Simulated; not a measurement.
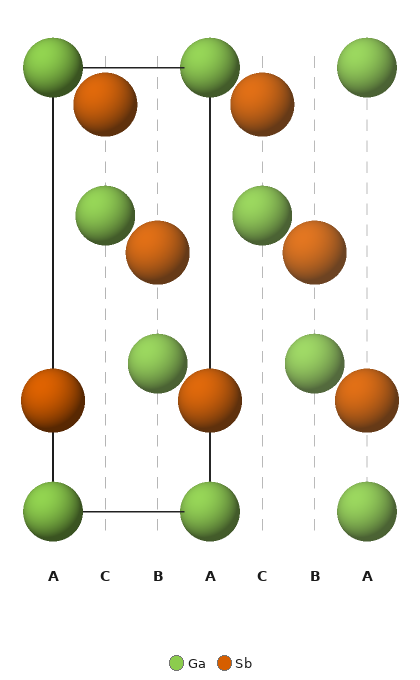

Projection along an edge of the hexagonal mesh, stacking direction [111] upwards. The dashed lines mark the three columns A (0, 0), B (1/3, 2/3) and C (2/3, 1/3). The box is the hexagonal cell of the face-centred cubic lattice. The sequence starts with the first layer at or above the cell's origin.

The compound is GaSb (space group F-43m, No. 216), taken as a calculation's input that goes back to an entry of the Crystallography Open Database (an earlier step may have relaxed or displaced it).

### Read off the stacking sequence over one period.

Ga(A) – Sb(A) – Ga(B) – Sb(B) – Ga(C) – Sb(C) (six layers in 10.63 Å).

### How are the Sb layers alone stacked?

Sb layers alone: ABC, the cubic close-packed type.

### Which positions between or in the Sb layers do the other atoms fill?

Ga: three tetrahedral sites, counted in one hexagonal cell.

### What short polytype symbol fits?

Polytype symbol 3C, the symbol of a tetrahedral polytype (number of double layers in the repeat and lattice).

Time and hardware: the PBEsol single point behind this (2 atoms in its input) needed 2.1 s on 4 threads (processor not recorded). The program was a development build.
